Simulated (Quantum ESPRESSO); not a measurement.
# A series of single points on Si

System: Si (2 atoms in the cell).
Method: Kohn-Sham DFT of a periodic cell, LDA, PseudoDojo 0.4.1 SR LDA standard, no spin polarisation (Quantum ESPRESSO 7.5).

The 7 runs differ only in the geometry, by an even scaling of the cell at fixed fractional positions. The structure derives from a Materials Project entry.

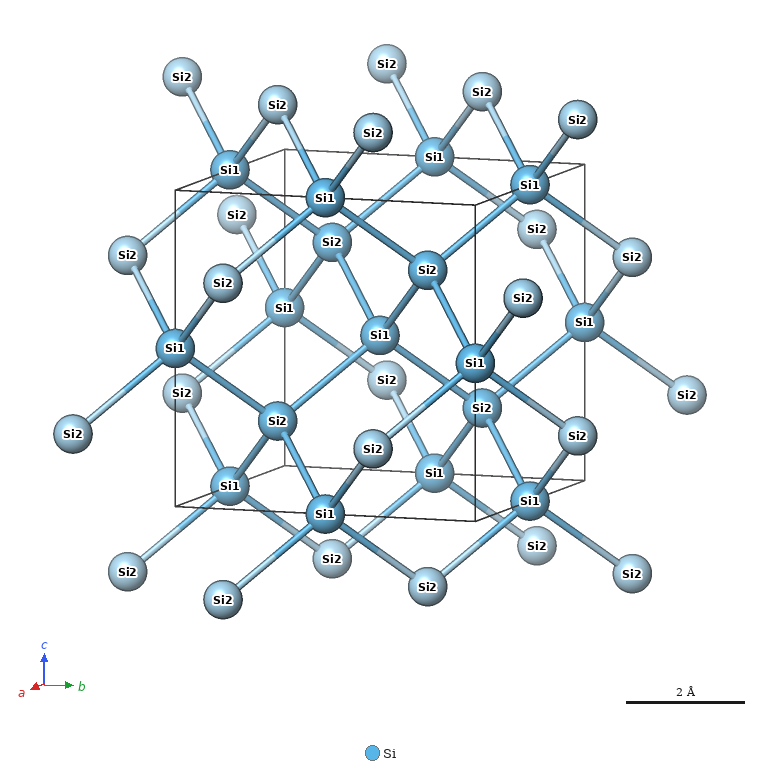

Figure 1. The structure of run 4 (ball-and-stick view of the cell 4 times as large as that of the calculation, set on its symmetry axes, seen slightly off an axis; neighbours outside the cell are drawn fainter; atoms are numbered from 1 in the order of the input).

**Input file of run 4**
```
&CONTROL
  calculation = 'scf'
  prefix = 'pwscf'
  outdir = './tmp'
  pseudo_dir = './pseudo'
  tprnfor = .true.
  tstress = .true.
  disk_io = 'low'
/
&SYSTEM
  ibrav = 0
  nat = 2
  ntyp = 1
  ecutwfc = 32
  nbnd = 9
  occupations = 'smearing'
  smearing = 'fd'
  degauss = 0.00367493
/
&ELECTRONS
  conv_thr = 4d-10
  electron_maxstep = 120
  mixing_beta = 0.5
/
ATOMIC_SPECIES
Si    28.0850 Si.upf
CELL_PARAMETERS bohr
   0.0000000000    5.1435532945    5.1435532945
   5.1435532945    0.0000000000    5.1435532945
   5.1435532945    5.1435532945    0.0000000000
ATOMIC_POSITIONS bohr
Si     5.1435532945    5.1435532945    5.1435532945
Si     7.7153299417    7.7153299417    7.7153299417
K_POINTS automatic
8 8 8 0 0 0
```

**File bands.in of run 4**
```
&CONTROL
  calculation = 'bands'
  prefix = 'pwscf'
  outdir = './tmp'
  pseudo_dir = './pseudo'
  disk_io = 'low'
  verbosity = 'high'
/
&SYSTEM
  ibrav = 0
  nat = 2
  ntyp = 1
  ecutwfc = 32
  nbnd = 9
  occupations = 'smearing'
  smearing = 'fd'
  degauss = 0.00367493
/
&ELECTRONS
  conv_thr = 1d-08
  electron_maxstep = 120
  mixing_beta = 0.5
  diago_full_acc = .true.
/
ATOMIC_SPECIES
Si    28.0850 Si.upf
CELL_PARAMETERS bohr
   0.0000000000    5.1435532945    5.1435532945
   5.1435532945    0.0000000000    5.1435532945
   5.1435532945    5.1435532945    0.0000000000
ATOMIC_POSITIONS bohr
Si     5.1435532945    5.1435532945    5.1435532945
Si     7.7153299417    7.7153299417    7.7153299417
K_POINTS crystal
60
 0.0000000000  0.0000000000  0.0000000000 1
 0.0625000000  0.0000000000  0.0625000000 1
 0.1250000000  0.0000000000  0.1250000000 1
 0.1875000000  0.0000000000  0.1875000000 1
 0.2500000000  0.0000000000  0.2500000000 1
 0.3125000000  0.0000000000  0.3125000000 1
 0.3750000000  0.0000000000  0.3750000000 1
 0.4375000000  0.0000000000  0.4375000000 1
 0.5000000000  0.0000000000  0.5000000000 1
 0.5000000000  0.0625000000  0.5625000000 1
 0.5000000000  0.1250000000  0.6250000000 1
 0.5000000000  0.1875000000  0.6875000000 1
 0.5000000000  0.2500000000  0.7500000000 1
 0.4375000000  0.3125000000  0.7500000000 1
 0.3750000000  0.3750000000  0.7500000000 1
 0.3375000000  0.3375000000  0.6750000000 1
 0.3000000000  0.3000000000  0.6000000000 1
 0.2625000000  0.2625000000  0.5250000000 1
 0.2250000000  0.2250000000  0.4500000000 1
 0.1875000000  0.1875000000  0.3750000000 1
 0.1500000000  0.1500000000  0.3000000000 1
 0.1125000000  0.1125000000  0.2250000000 1
 0.0750000000  0.0750000000  0.1500000000 1
 0.0375000000  0.0375000000  0.0750000000 1
 0.0000000000  0.0000000000  0.0000000000 1
 0.0625000000  0.0625000000  0.0625000000 1
 0.1250000000  0.1250000000  0.1250000000 1
 0.1875000000  0.1875000000  0.1875000000 1
 0.2500000000  0.2500000000  0.2500000000 1
 0.3125000000  0.3125000000  0.3125000000 1
 0.3750000000  0.3750000000  0.3750000000 1
 0.4375000000  0.4375000000  0.4375000000 1
 0.5000000000  0.5000000000  0.5000000000 1
 0.5250000000  0.4500000000  0.5250000000 1
 0.5500000000  0.4000000000  0.5500000000 1
 0.5750000000  0.3500000000  0.5750000000 1
 0.6000000000  0.3000000000  0.6000000000 1
 0.6250000000  0.2500000000  0.6250000000 1
 0.5833333333  0.2500000000  0.6666666667 1
 0.5416666667  0.2500000000  0.7083333333 1
 0.5000000000  0.2500000000  0.7500000000 1
 0.5000000000  0.2857142857  0.7142857143 1
 0.5000000000  0.3214285714  0.6785714286 1
 0.5000000000  0.3571428571  0.6428571429 1
 0.5000000000  0.3928571429  0.6071428571 1
 0.5000000000  0.4285714286  0.5714285714 1
 0.5000000000  0.4642857143  0.5357142857 1
 0.5000000000  0.5000000000  0.5000000000 1
 0.4821428571  0.4821428571  0.5357142857 1
 0.4642857143  0.4642857143  0.5714285714 1
 0.4464285714  0.4464285714  0.6071428571 1
 0.4285714286  0.4285714286  0.6428571429 1
 0.4107142857  0.4107142857  0.6785714286 1
 0.3928571429  0.3928571429  0.7142857143 1
 0.3750000000  0.3750000000  0.7500000000 1
 0.6250000000  0.2500000000  0.6250000000 1
 0.5937500000  0.1875000000  0.5937500000 1
 0.5625000000  0.1250000000  0.5625000000 1
 0.5312500000  0.0625000000  0.5312500000 1
 0.5000000000  0.0000000000  0.5000000000 1
```

Command:
```bash
OMP_NUM_THREADS=1 pw.x -in pw.in > pw.out
OMP_NUM_THREADS=1 pw.x -in bands.in > bands.out
```

Lattice vectors (Å) and fractional positions of run 4:
```
   0.000000    2.721851    2.721851
   2.721851    0.000000    2.721851
   2.721851    2.721851    0.000000
Si  0.500000  0.500000  0.500000
Si  0.750000  0.750000  0.750000
```

Run 3 has the same physical settings and fractional positions; its lattice vectors (Å) are:
```
   0.000000    2.703583    2.703583
   2.703583    0.000000    2.703583
   2.703583    2.703583    0.000000
```

**Results, with one run withheld**

```csv
run,volume per atom (Å³),"free energy per atom, from the lowest run given (meV)",pressure (GPa),gap on the mesh (eV)
1,18.955,6.13,3.54,0.44
2,19.358,0.00,1.30,0.48
3,19.761,?,?,?
4,20.165,3.24,−2.51,0.54
5,20.568,11.57,−4.13,0.57
6,20.971,23.77,−5.58,0.59
7,21.375,39.41,−6.88,0.62
```

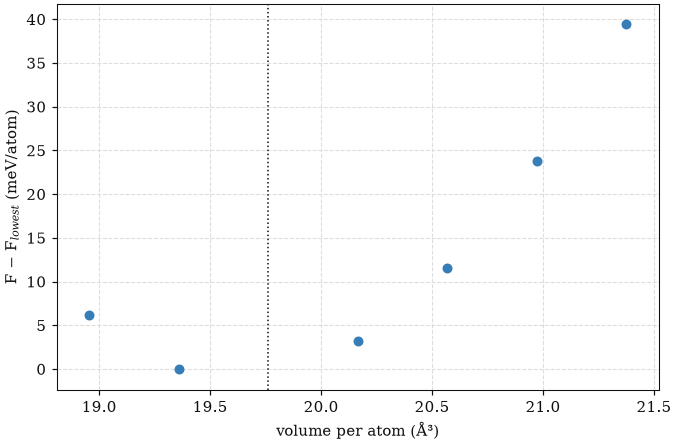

Figure 2. Free energy per atom of the runs given; the dotted line marks run 3.

Estimate the energy of run 3 from the others.

A cubic polynomial in V^(−2/3) (the Birch–Murnaghan form), fitted to the 6 runs given, misses them by at most 0.02 meV per atom. With x = V^(−2/3) − 0.13482 Å⁻², it reads F = 3.8211 − 3702.6 x + 6.9528e+05 x² + 1.0205e+06 x³ (meV per atom). At run 3 it gives −0.79 meV per atom, and the run itself gives −0.78. The slope of the fit gives a pressure −dF/dV of −0.68 GPa there, and the run prints −0.71 GPa. The fit has its minimum at 19.620 Å³ per atom, where V d²F/dV² gives 96.5 GPa: the bulk modulus at this level, since symmetry fixes the shape and the positions. The gap on the mesh goes, without turning, from 0.44 eV in run 1 to 0.62 eV in run 7; run 3 has 0.51 eV. These are gaps of this functional on this mesh, which can miss the band edges; they aren't the measured gap.

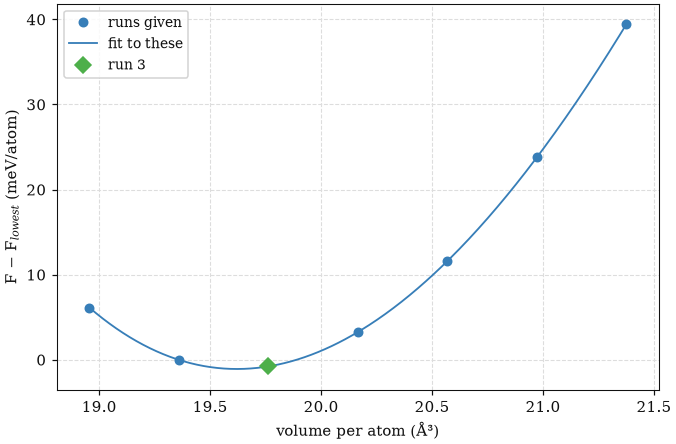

Figure 3. The fit and the withheld run.

**Some lines of the output (run 3)**
```
[...]
     unit-cell volume          =     266.7140 (a.u.)^3
     number of k points=    29  Fermi-Dirac smearing, width (Ry)=  0.0037
     total energy              =     -17.05071324 Ry
     total energy              =     -17.04987327 Ry
     total energy              =     -17.05041030 Ry
     total energy              =     -17.05043118 Ry
     total energy              =     -17.05043165 Ry
     the Fermi energy is     6.4051 ev
!    total energy              =     -17.05043165 Ry
     The total energy is F=E-TS. E is the sum of the following terms:
     Computing stress (Cartesian axis) and pressure
          total   stress  (Ry/bohr**3)                   (kbar)     P=       -7.06
```

Wall time of the runs with 2 atoms in the input: LDA single point (6 runs), 3 to 3.1 s each; LDA band structure, 8.6 s. They ran on one thread of Arm Neoverse V1. Each time covers all that its run computed. The hosts were shared, so the times are rough.
